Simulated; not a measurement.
# Run report: SiO2, molecular dynamics (part 1 of 5)

- system: SiO2 (P1, 18 atoms in the cell)
- method: DFT PBEsol, scalar-relativistic, plane waves, PAW, no spin polarisation

The structure derives from a Materials Project entry. It belongs to a series of runs on one base structure; here: dynamics (NVT, Langevin thermostat) at 300 K, volume × 1.03.

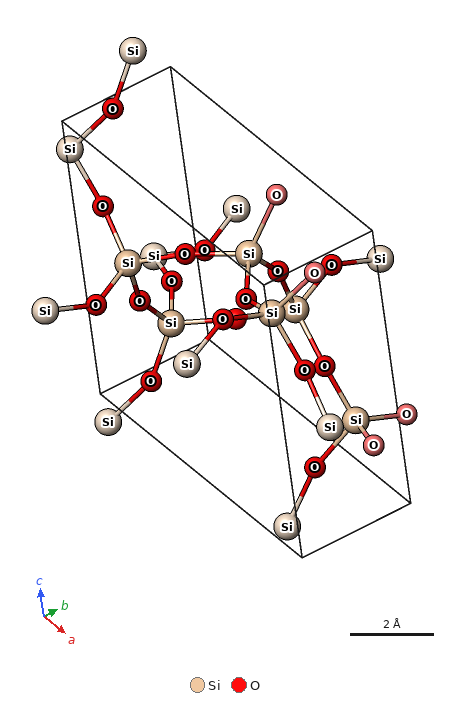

Figure 1. The structure as given in the input (ball-and-stick view of the cell of the calculation, set on other vectors, seen slightly off an axis; neighbours outside the cell are drawn fainter). An atom can appear more than once, as a periodic image. Near neighbours in the periodic cell (some may lie outside the picture): Si has 4 O at 1.52 to 1.69 Å; O has 2 Si at 1.52 to 1.69 Å.

### The input
```yaml
crystal:
  lattice:
    - [6.3428914733, 3.6620700996, 2.411569656]
    - [-6.3428914733, 3.6620700996, 2.411569656]
    - [0.0, -7.3241401991, 2.4115696561]
  atoms:
    - { symbol: Si, position: [0.2162283453, 0.6156456341, 0.9384808589] }
    - { symbol: Si, position: [0.7208821939, 0.895971302, 0.164055521] }
    - { symbol: Si, position: [0.6575408566, 0.0992921199, -0.1213389218] }
    - { symbol: Si, position: [0.168498316, -0.166100552, 0.6368067077] }
    - { symbol: Si, position: [0.949889863, 0.1087329568, 0.6821376476] }
    - { symbol: Si, position: [-0.0666761915, 0.6123309741, 0.1304041826] }
    - { symbol: O, position: [0.4159746099, -0.0100411513, 0.7038323011] }
    - { symbol: O, position: [0.7479078304, 0.0518700948, 0.0795375543] }
    - { symbol: O, position: [0.1360209559, 0.3662976282, 0.8273142802] }
    - { symbol: O, position: [0.4688286431, 0.7457364811, 0.0869038008] }
    - { symbol: O, position: [0.7837047315, 0.0255314632, 0.760549428] }
    - { symbol: O, position: [0.8322935456, 0.7596377416, 0.1127238094] }
    - { symbol: O, position: [0.0468472335, -0.0513682937, 0.6802824799] }
    - { symbol: O, position: [0.1698132515, 0.6905162752, 0.7598662779] }
    - { symbol: O, position: [0.1086293515, 0.6948005825, 0.0714071507] }
    - { symbol: O, position: [0.8041615056, 0.0145702594, 0.4183421932] }
    - { symbol: O, position: [0.0576008617, 0.7018857342, 0.3779600887] }
    - { symbol: O, position: [0.7567085021, 0.3629113367, 0.0029744274] }
basis:
  ecutwfc: 420
kpoints:
  mp_grid: { grid: [3, 3, 3], shift: [0.0, 0.0, 0.0] }
hamiltonian:
  xc: pbesol
scf:
  occupations: { method: fermi_dirac, width: 0.0259 }
  lower_state_search: "off"
  convergence: { dr2_threshold: 1.0e-07 }
output:
  forces: true
  stress: true
md:
  timestep: 2.0
  n_steps: 181
  ensemble: nvt_langevin
  temperature: 300.0
  initial_velocities: maxwell_boltzmann
  seed: 52629
  friction: 0.02
```

Run as:
```bash
dft run input.yaml --threads 4 --pin off --max-ram 9216MiB --backend cpu --events-out ev --progress --plain --runs-dir out
```

### Log
```
Warning: md: disabling space-group detection — thermal motion breaks the input geometry's symmetry, so no spatial operation reduces the k-mesh or symmetrises the density; time reversal is kept, so that k and −k are solved as one point where they differ and the mesh holds both, and exact exchange and, on two spinor components, a DFT+U term hold to it where the run has them: on two components no moment then forms, and a state that bears one, which a typed moment (crystal.atoms[].spin; refused beside efield: under a hybrid functional) reaches, can lie lower, under hf by electronvolts; crystal.symmetry.detect: false (a key that needs symmetry detection or time reversal refuses this as the deck is read) with time_reversal: false beside it drops time reversal too
Warning: output.stress: scf.convergence.dr2_threshold = 1e-7 eV (the SCF's general default) is looser than the 1.8e-9 eV advised for a printed stress (1e-10 eV for each atom of the cell: 18). What an SCF threshold leaves in a stress goes as its square root, and in the free energy as the threshold itself, and one threshold admits the most on a small cell: of the crystals measured, under no hybrid functional and no lock of the moments, on runs that ended without the residual-converged pass, on stresses that held no estimate of that error, the worst erred by over 100 MPa in a component at 1e-7 eV an atom and by under 5 at 1e-10. Set scf.convergence.dr2_threshold to 1.8e-9 eV or tighter. The threshold is an SCF's pass mark: one that does not reach it within its budget of iterations ends unconverged, or closes short of it on a stop that the run arms, and scf.convergence.dr2_threshold's page says what that costs each kind of run
Engine: dft, aarch64-unknown-linux-gnu
Pseudopotentials: kind: paw
Pseudopotential: Si, paw, valence charge 4, recommended cutoff 420 eV (normal), Si.paw
Pseudopotential: O, paw, valence charge 6, recommended cutoff 420 eV (normal), O.paw
Functional definition: PBEsol
  exchange = pbesol_x
  correlation = pbesol_c
Crystal: 18 atoms, lattice volume = 336.097 Å³
Basis set: ecut = 420 eV, 6573 PW (Γ), exchange–correlation on 108×108×108 points (8 copies of the dense FFT grid, shifted against one another)
Bands: 66, of which v1, the nominal top of the filled ones, is band 48 counted from 1 (47 counted from 0)
Symmetry: 1 space group operations
k-points: 14 of 27 (time reversal used)
Non-local potential: Si, projectors of the file, l = 0: 2, l = 1: 2, l = 2: 2
Non-local potential: O, projectors of the file, l = 0: 2, l = 1: 2, l = 2: 1
PAW form: soft (Blöchl's): semilocal exchange-correlation on the pseudo side does not see the compensation charge
PAW frozen core: Si, regenerated for the run's functional, and the local potential with it (the file was generated under x = pbe(κ = 0.804, μ = 0.2195149727645171), c = pbe(β = 0.06672455060314922))
PAW frozen core: O, regenerated for the run's functional, and the local potential with it (the file was generated under x = pbe(κ = 0.804, μ = 0.2195149727645171), c = pbe(β = 0.06672455060314922))
PAW one-centre angular grid: Si, 110 points (default); XC on 64 Gauss nodes
PAW one-centre angular grid: O, 110 points (default); XC on 64 Gauss nodes
Initial density: superposition of atomic densities (neutral atoms: chi_scale 0, normalization atom), corrected by the library's trained network
Initial wavefunctions: pseudopotential atomic-orbital guess
Functional: x = pbesol(κ = 0.804, μ = 0.12345679012345678), c = pbesol(β = 0.046)
SCF iter   1: F=—  HF=-10477.280296 eV  |F-HF|=—  |Δ(HF+E_count)|=         —  Δρ=1.01e-2  dr2=2.53e-1  ethr=1.77e-3  ⟨swp⟩=7.3  Hψ=4861  notcnv=0  defer=57
preconditioner: auto → Resta (q_TF=auto, 2.214 Å⁻¹)  ε∞=2.5  [insulator: Δε(μ)=5.020 eV  Ē_g=16.193 eV  σ=0.026 eV  W_gap=1.00  n_scr=54 (ndim 8)  ℏωp=19.8 eV  f_vac=0.386  D(μ)=0.00/eV (n_scr^D=0)  ε∞_Penn≈2.5  vacuum switching on, ρ_ref=1.9e-2 e/Å³]
SCF iter   2: F=—  HF=-10477.209542 eV  |F-HF|=—  |Δ(HF+E_count)|=   7.08e-2  Δρ=1.68e-3  dr2=3.81e-3  ethr=2.63e-4  ⟨swp⟩=2.4  Hψ=1653  notcnv=0  defer=180
SCF iter   3: F=—  HF=-10477.210114 eV  |F-HF|=—  |Δ(HF+E_count)|=   5.72e-4  Δρ=6.38e-4  dr2=6.84e-4  ethr=3.96e-6  ⟨swp⟩=2.0  Hψ=1349  notcnv=0  defer=180
SCF iter   4: F=—  HF=-10477.210715 eV  |F-HF|=—  |Δ(HF+E_count)|=   6.01e-4  Δρ=2.24e-4  dr2=1.24e-4  ethr=7.13e-7  ⟨swp⟩=2.3  Hψ=1309  notcnv=0  defer=180
SCF iter   5: F=—  HF=-10477.210699 eV  |F-HF|=—  |Δ(HF+E_count)|=   1.56e-5  Δρ=3.66e-5  dr2=3.21e-6  ethr=1.29e-7  ⟨swp⟩=2.0  Hψ=1262  notcnv=0  defer=180
SCF iter   6: F=—  HF=-10477.210532 eV  |F-HF|=—  |Δ(HF+E_count)|=   1.68e-4  Δρ=1.17e-5  dr2=3.04e-7  ethr=3.34e-9  ⟨swp⟩=2.1  Hψ=1384  notcnv=0  defer=180
SCF iter   7: F=-10477.210532 eV  HF=-10477.210532 eV  |F-HF|=1.76e-8  |Δ(HF+E_count)|=   1.95e-7  Δρ=4.91e-6  dr2=5.96e-8  ethr=1.04e-10  ⟨swp⟩=5.0  Hψ=3433  notcnv=0
SCF 1 converged in 7 iterations: F = -10477.210532 eV  dr2 = 5.96e-8
  greatest PAW one-centre occupation: 0.871 electrons in one spin orbital (limit 2), on the O atom at site 6 (counted from 0), in its partial waves of l = 0
md step     0: t =     0.00 fs  T =   283.3 K  F+E_penalty+E_count = -10477.21053179 eV  E_kin = 0.659226 eV  P_inst = 6.2679 GPa  (7 SCF iters)
Initial density: handed on by an earlier stage of this run
Initial wavefunctions: those handed on with the density
iter 1 solved again at ethr=2.84e-5 eV; its pass at ethr=3.10e-3 eV (dr2=2.72e-2 eV) is discarded
SCF iter   1: F=—  HF=-10477.322026 eV  |F-HF|=—  |Δ(HF+E_count)|=         —  Δρ=3.25e-3  dr2=2.96e-2  ethr=2.84e-5  ⟨swp⟩=5.1  Hψ=4767  notcnv=0
preconditioner: auto → Resta (q_TF=auto, 2.214 Å⁻¹)  ε∞=2.5  [insulator: Δε(μ)=5.141 eV  Ē_g=16.288 eV  σ=0.026 eV  W_gap=1.00  n_scr=54 (ndim 8)  ℏωp=19.8 eV  f_vac=0.385  D(μ)=0.00/eV (n_scr^D=0)  ε∞_Penn≈2.5  vacuum switching on, ρ_ref=1.9e-2 e/Å³]
SCF iter   2: F=—  HF=-10477.311495 eV  |F-HF|=—  |Δ(HF+E_count)|=   1.05e-2  Δρ=1.29e-3  dr2=4.64e-3  ethr=2.84e-5  ⟨swp⟩=3.2  Hψ=1870  notcnv=0
SCF iter   3: F=—  HF=-10477.309857 eV  |F-HF|=—  |Δ(HF+E_count)|=   1.64e-3  Δρ=5.49e-4  dr2=6.54e-4  ethr=4.84e-6  ⟨swp⟩=2.0  Hψ=1428  notcnv=0
SCF iter   4: F=—  HF=-10477.309705 eV  |F-HF|=—  |Δ(HF+E_count)|=   1.53e-4  Δρ=1.24e-4  dr2=3.16e-5  ethr=6.82e-7  ⟨swp⟩=2.0  Hψ=1449  notcnv=0
SCF iter   5: F=—  HF=-10477.309554 eV  |F-HF|=—  |Δ(HF+E_count)|=   1.51e-4  Δρ=2.96e-5  dr2=2.10e-6  ethr=3.29e-8  ⟨swp⟩=3.0  Hψ=1628  notcnv=0
SCF iter   6: F=—  HF=-10477.309554 eV  |F-HF|=—  |Δ(HF+E_count)|=   2.68e-7  Δρ=1.34e-5  dr2=4.14e-7  ethr=2.19e-9  ⟨swp⟩=2.0  Hψ=1509  notcnv=0
SCF iter   7: F=-10477.309554 eV  HF=-10477.309554 eV  |F-HF|=9.40e-9  |Δ(HF+E_count)|=   6.49e-9  Δρ=2.64e-6  dr2=1.22e-8  ethr=1.04e-10  ⟨swp⟩=4.1  Hψ=2995  notcnv=0
SCF 2 converged in 7 iterations: F = -10477.309554 eV  dr2 = 1.22e-8
[... from here on the iterations of each SCF are left out, up to the last one ...]
md step     1: t =     2.00 fs  T =   328.8 K  F+E_penalty+E_count = -10477.30955426 eV  E_kin = 0.764989 eV  P_inst = 6.0916 GPa  (7 SCF iters)
[... from here on the SCF iterations and repeated set-up lines of each step are left out, up to the last step ...]
SCF 3 converged in 7 iterations: F = -10477.489066 eV  dr2 = 1.60e-8
md step     2: t =     4.00 fs  T =   362.7 K  F+E_penalty+E_count = -10477.48906625 eV  E_kin = 0.843879 eV  P_inst = 5.8451 GPa  (7 SCF iters)
SCF 4 converged in 7 iterations: F = -10477.660667 eV  dr2 = 1.19e-8
md step     3: t =     6.00 fs  T =   423.2 K  F+E_penalty+E_count = -10477.66066672 eV  E_kin = 0.984586 eV  P_inst = 5.6772 GPa  (7 SCF iters)
SCF 5 converged in 7 iterations: F = -10477.784717 eV  dr2 = 2.04e-8
md step     4: t =     8.00 fs  T =   398.9 K  F+E_penalty+E_count = -10477.78471715 eV  E_kin = 0.928018 eV  P_inst = 5.5130 GPa  (7 SCF iters)
SCF 6 converged in 5 iterations: F = -10477.867615 eV  dr2 = 9.40e-8
md step     5: t =    10.00 fs  T =   453.6 K  F+E_penalty+E_count = -10477.86761488 eV  E_kin = 1.055451 eV  P_inst = 5.4334 GPa  (5 SCF iters)
SCF 7 converged in 6 iterations: F = -10477.920892 eV  dr2 = 2.38e-8
md step     6: t =    12.00 fs  T =   428.8 K  F+E_penalty+E_count = -10477.92089159 eV  E_kin = 0.997755 eV  P_inst = 5.2959 GPa  (6 SCF iters)
SCF 8 converged in 6 iterations: F = -10477.993656 eV  dr2 = 2.98e-8
md step     7: t =    14.00 fs  T =   432.0 K  F+E_penalty+E_count = -10477.99365597 eV  E_kin = 1.005158 eV  P_inst = 5.1110 GPa  (6 SCF iters)
SCF 9 converged in 6 iterations: F = -10478.124810 eV  dr2 = 2.81e-8
md step     8: t =    16.00 fs  T =   484.4 K  F+E_penalty+E_count = -10478.12480953 eV  E_kin = 1.126957 eV  P_inst = 4.8920 GPa  (6 SCF iters)
SCF 10 converged in 6 iterations: F = -10478.270780 eV  dr2 = 1.45e-8
md step     9: t =    18.00 fs  T =   534.5 K  F+E_penalty+E_count = -10478.27078007 eV  E_kin = 1.243695 eV  P_inst = 4.6451 GPa  (6 SCF iters)
SCF 11 converged in 7 iterations: F = -10478.330545 eV  dr2 = 1.85e-8
md step    10: t =    20.00 fs  T =   538.1 K  F+E_penalty+E_count = -10478.33054456 eV  E_kin = 1.252024 eV  P_inst = 4.4765 GPa  (7 SCF iters)
SCF 12 converged in 6 iterations: F = -10478.266241 eV  dr2 = 2.62e-8
md step    11: t =    22.00 fs  T =   526.5 K  F+E_penalty+E_count = -10478.26624069 eV  E_kin = 1.224988 eV  P_inst = 4.5100 GPa  (6 SCF iters)
SCF 13 converged in 6 iterations: F = -10478.165272 eV  dr2 = 2.77e-8
md step    12: t =    24.00 fs  T =   508.3 K  F+E_penalty+E_count = -10478.16527207 eV  E_kin = 1.182582 eV  P_inst = 4.6272 GPa  (6 SCF iters)
SCF 14 converged in 6 iterations: F = -10478.129782 eV  dr2 = 2.79e-8
md step    13: t =    26.00 fs  T =   506.9 K  F+E_penalty+E_count = -10478.12978162 eV  E_kin = 1.179364 eV  P_inst = 4.6735 GPa  (6 SCF iters)
SCF 15 converged in 5 iterations: F = -10478.208023 eV  dr2 = 9.95e-8
md step    14: t =    28.00 fs  T =   480.5 K  F+E_penalty+E_count = -10478.20802256 eV  E_kin = 1.117956 eV  P_inst = 4.5553 GPa  (5 SCF iters)
SCF 16 converged in 6 iterations: F = -10478.345319 eV  dr2 = 2.01e-8
md step    15: t =    30.00 fs  T =   590.6 K  F+E_penalty+E_count = -10478.34531919 eV  E_kin = 1.374157 eV  P_inst = 4.4163 GPa  (6 SCF iters)
SCF 17 converged in 6 iterations: F = -10478.397147 eV  dr2 = 3.06e-8
md step    16: t =    32.00 fs  T =   593.4 K  F+E_penalty+E_count = -10478.39714736 eV  E_kin = 1.380669 eV  P_inst = 4.2049 GPa  (6 SCF iters)
SCF 18 converged in 6 iterations: F = -10478.346532 eV  dr2 = 2.64e-8
md step    17: t =    34.00 fs  T =   566.1 K  F+E_penalty+E_count = -10478.34653197 eV  E_kin = 1.317111 eV  P_inst = 4.0087 GPa  (6 SCF iters)
SCF 19 converged in 5 iterations: F = -10478.240605 eV  dr2 = 9.83e-8
md step    18: t =    36.00 fs  T =   476.1 K  F+E_penalty+E_count = -10478.24060502 eV  E_kin = 1.107742 eV  P_inst = 3.8325 GPa  (5 SCF iters)
SCF 20 converged in 6 iterations: F = -10478.151901 eV  dr2 = 4.89e-8
md step    19: t =    38.00 fs  T =   435.2 K  F+E_penalty+E_count = -10478.15190146 eV  E_kin = 1.012564 eV  P_inst = 3.7411 GPa  (6 SCF iters)
SCF 21 converged in 7 iterations: F = -10478.138329 eV  dr2 = 1.48e-8
md step    20: t =    40.00 fs  T =   396.3 K  F+E_penalty+E_count = -10478.13832894 eV  E_kin = 0.922080 eV  P_inst = 3.6101 GPa  (7 SCF iters)
SCF 22 converged in 6 iterations: F = -10478.200475 eV  dr2 = 1.83e-8
md step    21: t =    42.00 fs  T =   384.9 K  F+E_penalty+E_count = -10478.20047512 eV  E_kin = 0.895522 eV  P_inst = 3.4608 GPa  (6 SCF iters)
SCF 23 converged in 6 iterations: F = -10478.304669 eV  dr2 = 1.79e-8
md step    22: t =    44.00 fs  T =   399.6 K  F+E_penalty+E_count = -10478.30466878 eV  E_kin = 0.929641 eV  P_inst = 3.3271 GPa  (6 SCF iters)
SCF 24 converged in 6 iterations: F = -10478.403334 eV  dr2 = 1.35e-8
md step    23: t =    46.00 fs  T =   406.3 K  F+E_penalty+E_count = -10478.40333416 eV  E_kin = 0.945353 eV  P_inst = 3.1936 GPa  (6 SCF iters)
SCF 25 converged in 5 iterations: F = -10478.473889 eV  dr2 = 6.91e-8
md step    24: t =    48.00 fs  T =   463.2 K  F+E_penalty+E_count = -10478.47388859 eV  E_kin = 1.077623 eV  P_inst = 3.1209 GPa  (5 SCF iters)
SCF 26 converged in 6 iterations: F = -10478.496316 eV  dr2 = 1.62e-8
md step    25: t =    50.00 fs  T =   449.0 K  F+E_penalty+E_count = -10478.49631623 eV  E_kin = 1.044582 eV  P_inst = 3.0690 GPa  (6 SCF iters)
SCF 27 converged in 5 iterations: F = -10478.477247 eV  dr2 = 4.95e-8
md step    26: t =    52.00 fs  T =   490.7 K  F+E_penalty+E_count = -10478.47724719 eV  E_kin = 1.141769 eV  P_inst = 3.1059 GPa  (5 SCF iters)
SCF 28 converged in 6 iterations: F = -10478.448145 eV  dr2 = 4.91e-8
md step    27: t =    54.00 fs  T =   462.0 K  F+E_penalty+E_count = -10478.44814476 eV  E_kin = 1.074901 eV  P_inst = 3.0564 GPa  (6 SCF iters)
SCF 29 converged in 5 iterations: F = -10478.464644 eV  dr2 = 9.17e-8
md step    28: t =    56.00 fs  T =   451.8 K  F+E_penalty+E_count = -10478.46464361 eV  E_kin = 1.051189 eV  P_inst = 2.9203 GPa  (5 SCF iters)
SCF 30 converged in 6 iterations: F = -10478.547373 eV  dr2 = 2.51e-8
md step    29: t =    58.00 fs  T =   477.6 K  F+E_penalty+E_count = -10478.54737330 eV  E_kin = 1.111213 eV  P_inst = 2.7131 GPa  (6 SCF iters)
SCF 31 converged in 7 iterations: F = -10478.645937 eV  dr2 = 1.82e-8
md step    30: t =    60.00 fs  T =   542.5 K  F+E_penalty+E_count = -10478.64593672 eV  E_kin = 1.262130 eV  P_inst = 2.4958 GPa  (7 SCF iters)
SCF 32 converged in 6 iterations: F = -10478.680453 eV  dr2 = 1.03e-8
md step    31: t =    62.00 fs  T =   535.5 K  F+E_penalty+E_count = -10478.68045258 eV  E_kin = 1.246014 eV  P_inst = 2.2791 GPa  (6 SCF iters)
SCF 33 converged in 5 iterations: F = -10478.638212 eV  dr2 = 6.57e-8
md step    32: t =    64.00 fs  T =   511.9 K  F+E_penalty+E_count = -10478.63821159 eV  E_kin = 1.191114 eV  P_inst = 2.1539 GPa  (5 SCF iters)
SCF 34 converged in 5 iterations: F = -10478.557942 eV  dr2 = 8.74e-8
md step    33: t =    66.00 fs  T =   425.6 K  F+E_penalty+E_count = -10478.55794235 eV  E_kin = 0.990138 eV  P_inst = 2.0336 GPa  (5 SCF iters)
SCF 35 converged in 5 iterations: F = -10478.489976 eV  dr2 = 8.41e-8
md step    34: t =    68.00 fs  T =   447.1 K  F+E_penalty+E_count = -10478.48997552 eV  E_kin = 1.040314 eV  P_inst = 1.9529 GPa  (5 SCF iters)
SCF 36 converged in 6 iterations: F = -10478.473504 eV  dr2 = 3.77e-8
md step    35: t =    70.00 fs  T =   410.6 K  F+E_penalty+E_count = -10478.47350429 eV  E_kin = 0.955441 eV  P_inst = 1.7579 GPa  (6 SCF iters)
SCF 37 converged in 6 iterations: F = -10478.526475 eV  dr2 = 1.50e-8
md step    36: t =    72.00 fs  T =   380.3 K  F+E_penalty+E_count = -10478.52647536 eV  E_kin = 0.884805 eV  P_inst = 1.4783 GPa  (6 SCF iters)
SCF 38 converged in 5 iterations: F = -10478.612869 eV  dr2 = 5.62e-8
md step    37: t =    74.00 fs  T =   402.8 K  F+E_penalty+E_count = -10478.61286903 eV  E_kin = 0.937276 eV  P_inst = 1.2018 GPa  (5 SCF iters)
SCF 39 converged in 5 iterations: F = -10478.672471 eV  dr2 = 5.57e-8
md step    38: t =    76.00 fs  T =   396.0 K  F+E_penalty+E_count = -10478.67247077 eV  E_kin = 0.921336 eV  P_inst = 0.9733 GPa  (5 SCF iters)
SCF 40 converged in 6 iterations: F = -10478.718293 eV  dr2 = 2.62e-8
md step    39: t =    78.00 fs  T =   432.5 K  F+E_penalty+E_count = -10478.71829271 eV  E_kin = 1.006390 eV  P_inst = 0.8058 GPa  (6 SCF iters)
SCF 41 converged in 7 iterations: F = -10478.771059 eV  dr2 = 1.32e-8
md step    40: t =    80.00 fs  T =   442.4 K  F+E_penalty+E_count = -10478.77105903 eV  E_kin = 1.029292 eV  P_inst = 0.6311 GPa  (7 SCF iters)
SCF 42 converged in 6 iterations: F = -10478.840358 eV  dr2 = 1.02e-8
```

Run time: the PBEsol dynamics run behind this (18 atoms in its input) needed 17 min (wall time) on 4 threads of Arm Neoverse V1, with a peak memory of 1.1 GiB. The host was shared with other jobs. The program was a development build.
